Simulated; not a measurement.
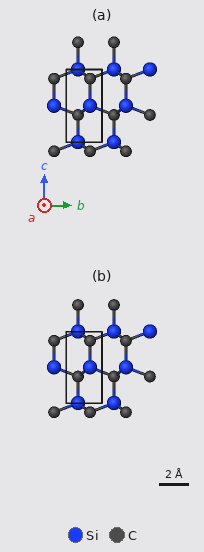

The structure of crystalline SiC (set up in P6_3mc) before (top) and after (bottom) a relaxation, at one scale.

Style: ball-and-stick. Shown: the cell of the calculation, repeated 1 × 2 × 1 with one cell outlined, along the a axis.

Case: biaxial strain in the a-b plane of -4.0 %; c and atoms relaxed.

Level of theory: DFT r2SCAN, scalar-relativistic, plane waves, PAW.

The input:
```yaml
crystal:
  lattice:
    - [2.9522856689, 0.0, 0.0]
    - [-1.4761428344, 2.5567543885, 0.0]
    - [0.0, 0.0, 5.1695011792]
  atoms:
    - { symbol: Si, position: [0.3333333333, 0.6666666667, 0.5008914735] }
    - { symbol: Si, position: [0.6666666667, 0.3333333333, 1.0008914735] }
    - { symbol: C, position: [0.3333333333, 0.6666666667, 0.8741085265] }
    - { symbol: C, position: [0.6666666667, 0.3333333333, 0.3741085265] }
basis:
  ecutwfc: 500
kpoints:
  mp_grid: { grid: [12, 12, 6] }
hamiltonian:
  xc: r2scan
scf:
  occupations: { method: gaussian, width: 0.02 }
output:
  forces: true
  stress: true
  eigenvalues: true
relax:
  adjacent_minimum: "off"
  f_tol: 0.008
  max_steps: 40
  cell: { stress_tol: 0.015, fix: [a, b, gamma] }
```

Launched with:
```bash
dft run input.yaml --threads 1 --pin off --max-ram 2560MiB --backend cpu --events-out ev --progress --plain --runs-dir out
```

Q: Summarise the run.

A: The energy falls by 7.3 meV per atom in 4 accepted moves (5 points after the start). The largest force component goes from 0.39 to 0.00021 eV/Å. The pressure goes from 16.04 to 19.86 GPa. At 1 point the geometry stayed and the basis and grid were re-selected for the new cell (energy shift of less than 0.05 meV per atom at most each time). The largest moves relative to the cell, 0.008 Å, are those of Si1, Si2, C3 and C4. Si1 goes along +c. Largest moves by element: Si 0.008 Å, C 0.008 Å. Cell: a = b unchanged at 2.952 Å, c 5.170 → 5.086 Å (−1.6 %). Volume −1.6 %. Some distances before and after: Si1–C3 1.929 → 1.883 Å. The space group stays P6_3mc (No. 186). Cost: 49 s on 1 thread of Arm Neoverse V1 (shared host), peak memory 0.45 GiB.
